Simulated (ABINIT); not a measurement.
## Run report: Li2O, G0W0 calculation

Li2O (3 atoms in the cell), set up with Kohn-Sham DFT of a periodic cell, r2SCAN, SPMS NC PBE v1.0, G0W0 (ABINIT 10.8.3).

The structure derives from a Materials Project entry.

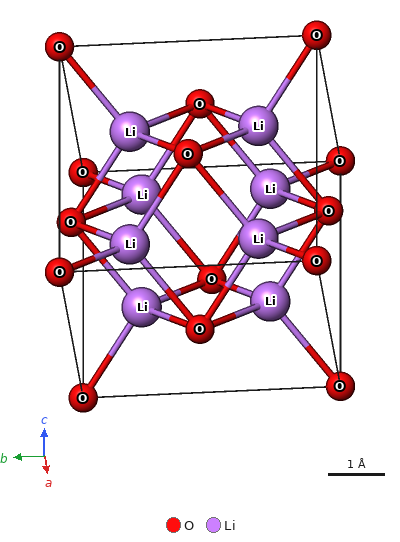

The input geometry (ball-and-stick view of the cell 4 times as large as that of the calculation, set on its symmetry axes, seen at an oblique angle).

Input
```
ndtset 4

pp_dirpath "./"
pseudos "08_O_6_1.2_1.4_pbe_n_v1.0.psp8, 03_Li_3_1.6_1.6_pbe_v1.0.psp8"

acell 6.2184632232 6.2184632232 6.2184632232
rprim
     0.0000000000     0.7071067812     0.7071067812
     0.7071067812     0.0000000000     0.7071067812
     0.7071067812     0.7071067812     0.0000000000
ntypat 2
znucl 8 3
natom 3
typat 1 2 2
xred
            0.0            0.0            0.0
            1/4            1/4            1/4
            3/4            3/4            3/4

ecut 48.0

kptopt 1
ngkpt 6 6 6
nshiftk 1
shiftk 0.0 0.0 0.0
istwfk *1

ixc -497498
usekden 1
nc_xccc_gspace 1
boxcutmin 3.0

occopt 1

nstep 75
diemac 6.0

iomode 3
prteig 0
prtebands 0

nband1 6
tolvrs1 1.0e-12
prtden1 1
prtwf1 0
prtkden1 1

iscf2 -2
getden2 1
getkden2 1
nband2 74
nbdbuf2 6
tolwfr2 1.0e-12
nstep2 120
prtden2 0

optdriver3 3
getwfk3 2
nband3 68
ecuteps3 0.5
ecutwfn3 29.0
inclvkb3 2
ppmodel3 2
nfreqim3 0

optdriver4 4
getwfk4 2
nband4 68
ecuteps4 0.5
ecutsigx4 48.0
ecutwfn4 48.0
symsigma4 1
getscr4 3
getden4 1
ppmodel4 2
gw_qprange4 0
```

Command:
```bash
abinit run.abi > log 2>&1
```

The program's output
```
.Version 10.8.3 of ABINIT
 DATASET    1 : space group Fm -3 m (#225); Bravais cF (face-center cubic)
================================================================================
 Values of the parameters that define the memory need for DATASET  1.
     intxc =       0    ionmov =       0      iscf =       7    lmnmax =       5
     lnmax =       5     mgfft =      60  mpssoang =       3    mqgrid =    3001
     natom =       3  nloc_mem =       1    nspden =       1   nspinor =       1
    nsppol =       1      nsym =      48    n1xccc =    2501    ntypat =       2
    occopt =       1   xclevel =       2
       mpw =        2733          nfft =      216000          nkpt =          16
================================================================================
================================================================================

 DATASET    2 : space group Fm -3 m (#225); Bravais cF (face-center cubic)
================================================================================
 Values of the parameters that define the memory need for DATASET  2.
     intxc =       0    ionmov =       0      iscf =      -2    lmnmax =       5
     lnmax =       5     mgfft =      60  mpssoang =       3    mqgrid =    3001
     natom =       3  nloc_mem =       1    nspden =       1   nspinor =       1
    nsppol =       1      nsym =      48    n1xccc =    2501    ntypat =       2
    occopt =       1   xclevel =       2
       mpw =        2733          nfft =      216000          nkpt =          16
================================================================================
================================================================================

 DATASET    3 : space group Fm -3 m (#225); Bravais cF (face-center cubic)
================================================================================
 Values of the parameters that define the memory need for DATASET  3.
     intxc =       0    ionmov =       0      iscf =       7    lmnmax =       5
     lnmax =       5     mgfft =      48  mpssoang =       3    mqgrid =    3001
     natom =       3  nloc_mem =       1    nspden =       1   nspinor =       1
    nsppol =       1      nsym =      48    n1xccc =    2501    ntypat =       2
    occopt =       1   xclevel =       2
       mpw =        1303          nfft =      110592          nkpt =          16
================================================================================
================================================================================

 DATASET    4 : space group Fm -3 m (#225); Bravais cF (face-center cubic)
================================================================================
 Values of the parameters that define the memory need for DATASET  4.
     intxc =       0    ionmov =       0      iscf =       7    lmnmax =       5
     lnmax =       5     mgfft =      60  mpssoang =       3    mqgrid =    3001
     natom =       3  nloc_mem =       1    nspden =       1   nspinor =       1
    nsppol =       1      nsym =      48    n1xccc =    2501    ntypat =       2
    occopt =       1   xclevel =       2
       mpw =        2733          nfft =      216000          nkpt =          16
================================================================================
================================================================================

--------------------------------------------------------------------------------
------------- Echo of variables that govern the present computation ------------
--------------------------------------------------------------------------------
 -outvars: echo values of preprocessed input variables --------
            acell      6.2184632232E+00  6.2184632232E+00  6.2184632232E+00 Bohr
              amu      1.59994000E+01  6.94100000E+00
        boxcutmin      3.00000000E+00
           diemac      6.00000000E+00
             ecut1     4.80000000E+01 Hartree
             ecut2     4.80000000E+01 Hartree
             ecut3     2.90000000E+01 Hartree
             ecut4     4.80000000E+01 Hartree
          ecuteps1     0.00000000E+00 Hartree
          ecuteps2     0.00000000E+00 Hartree
          ecuteps3     5.00000000E-01 Hartree
          ecuteps4     5.00000000E-01 Hartree
         ecutsigx1     0.00000000E+00 Hartree
         ecutsigx2     0.00000000E+00 Hartree
         ecutsigx3     0.00000000E+00 Hartree
         ecutsigx4     4.80000000E+01 Hartree
          ecutwfn1     0.00000000E+00 Hartree
          ecutwfn2     0.00000000E+00 Hartree
          ecutwfn3     2.90000000E+01 Hartree
          ecutwfn4     4.80000000E+01 Hartree
           getden1          0
           getden2          1
           getden3          0
           getden4          1
          getkden1          0
          getkden2          1
          getkden3          0
          getkden4          1
           getscr1          0
           getscr2          0
           getscr3          0
           getscr4          3
           getwfk1          0
           getwfk2          0
           getwfk3          2
           getwfk4          2
             iscf1          7
             iscf2         -2
             iscf3          7
             iscf4          7
              ixc     -497498
           jdtset        1    2    3    4
         kptrlatt        6    0    0      0    6    0      0    0    6
          kptrlen      3.73107793E+01
            natom           3
            nband1          6
            nband2         74
            nband3         68
            nband4         68
           nbdbuf1          0
           nbdbuf2          6
           nbdbuf3          0
           nbdbuf4          0
   nc_xccc_gspace           1
           ndtset           4
          nfreqim1         -1
          nfreqim2         -1
          nfreqim3          0
          nfreqim4         -1
            ngfft1         60      60      60
            ngfft2         60      60      60
            ngfft3         48      48      48
            ngfft4         60      60      60
             nkpt          16
           npweps1          0
           npweps2          0
           npweps3          1
           npweps4          1
          npwsigx1          0
          npwsigx2          0
          npwsigx3          0
          npwsigx4       2733
            nstep1         75
            nstep2        120
            nstep3         75
            nstep4         75
             nsym          48
           ntypat           2
        optdriver1          0
        optdriver2          0
        optdriver3          3
        optdriver4          4
          ppmodel1          1
          ppmodel2          1
          ppmodel3          2
          ppmodel4          2
           prtden1          1
           prtden2          0
           prtden3          1
           prtden4          1
        prtebands           0
           prteig           0
          prtkden           1
            prtwf1          0
            prtwf2          1
            prtwf3          1
            prtwf4          1
            rprim      0.0000000000E+00  7.0710678120E-01  7.0710678120E-01
                       7.0710678120E-01  0.0000000000E+00  7.0710678120E-01
                       7.0710678120E-01  7.0710678120E-01  0.0000000000E+00
          spgroup         225
           tolvrs1     1.00000000E-12
           tolvrs2     0.00000000E+00
           tolvrs3     0.00000000E+00
           tolvrs4     0.00000000E+00
           tolwfr1     0.00000000E+00
           tolwfr2     1.00000000E-12
           tolwfr3     0.00000000E+00
           tolwfr4     0.00000000E+00
            typat      1  2  2
          usekden           1
           xangst      0.0000000000E+00  0.0000000000E+00  0.0000000000E+00
                       1.1634271902E+00  1.1634271902E+00  1.1634271902E+00
                       3.4902815706E+00  3.4902815706E+00  3.4902815706E+00
            xcart      0.0000000000E+00  0.0000000000E+00  0.0000000000E+00
                       2.1985587569E+00  2.1985587569E+00  2.1985587569E+00
                       6.5956762707E+00  6.5956762707E+00  6.5956762707E+00
             xred      0.0000000000E+00  0.0000000000E+00  0.0000000000E+00
                       2.5000000000E-01  2.5000000000E-01  2.5000000000E-01
                       7.5000000000E-01  7.5000000000E-01  7.5000000000E-01
            znucl        8.00000    3.00000

================================================================================

 chkinp: Checking input parameters for consistency, jdtset=   1.

 chkinp: Checking input parameters for consistency, jdtset=   2.

 chkinp: Checking input parameters for consistency, jdtset=   3.

 chkint_prt: ERROR -
 Context: the value of the variable ixc is -497498.
  The value of the input variable optdriver is 3, while it must be
  different from one of the following: 3 4 99 5 10
  Action: you should change the input variables optdriver or ixc.

 chkinp: Checking input parameters for consistency, jdtset=   4.

 chkint_prt: ERROR -
 Context: the value of the variable ixc is -497498.
  The value of the input variable optdriver is 4, while it must be
  different from one of the following: 3 4 99 5 10
  Action: you should change the input variables optdriver or ixc.

--- !ERROR
message: |
    Checking consistency of input data against itself gave 2 inconsistencies.
    The details of the problems can be FOUND ABOVE (or in output or log file), in an earlier WARNING.
    In parallel, the details might not even be printed there. Then, try running in sequential to see the details.
    Also, try to run abinit in sequential in dry-run mode with e.g., `abinit INPUT -d` to detect problems in the INPUT.
...
```

Outcome

```tsv
quantity	value
outcome	refused by the program
space group (tolerance 0.01 Å)	Fm-3m (225)
hardware	1 thread of Arm Neoverse V2, 24 GiB of memory available, shared host
```

Some settings of this run were drawn to be unusual or wrong (ecuteps3 set to 0.5 (from 8.0); ecuteps4 set to 0.5 (from 8.0)). The program refused the input: “Context: the value of the variable ixc is -497498. The value of the input variable optdriver is 3, while it must be different from one of the following: 3 4 99 5 10 Action: you should change the input variables optdriver or ixc.”

The ABINIT run behind this (3 atoms in its input) lasted 0.22 s of wall time on one thread of Arm Neoverse V2. The machine was shared with other jobs.
